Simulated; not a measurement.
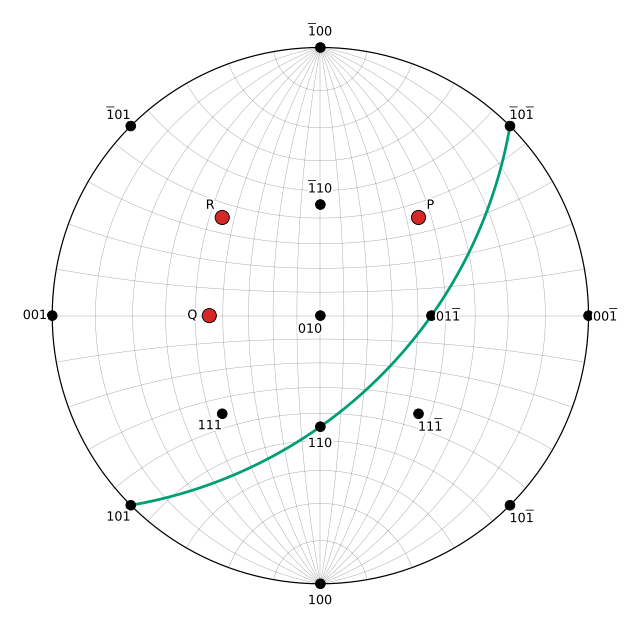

Crystal: Be₂B, the geometry relaxed with the program, DFT r2SCAN, scalar-relativistic, plane waves, PAW. Stereographic projection of plane normals (upper hemisphere) centred on (0 1 0). Symmetry computed with spglib at a tolerance of 0.002 Å; standard conventional cell.

a = 4.570 Å, b = 4.570 Å, c = 4.570 Å, α = 90.00°, β = 90.00°, γ = 90.00°.

Q: Index the poles marked P, Q, R.

A: P is (−1 1 −1), 54.7° from the centre; Q is (0 1 1), 45.0° from the centre; R is (−1 1 1), 54.7° from the centre.

Q: Which zone does the coloured great circle trace?

A: The zone [1 −1 −1]: its poles satisfy h − k − l = 0.

Q: What is the angle between the normals of (1 1 0) and (0 1 1), and what are their d_hkl = 1/|g|?

A: 60.0°; d = 3.232 Å and 3.232 Å.

Run time: a run of the r2SCAN cell relaxation behind this (3 atoms in its input) needed 15 s on one thread (processor not recorded). The program was a development build.
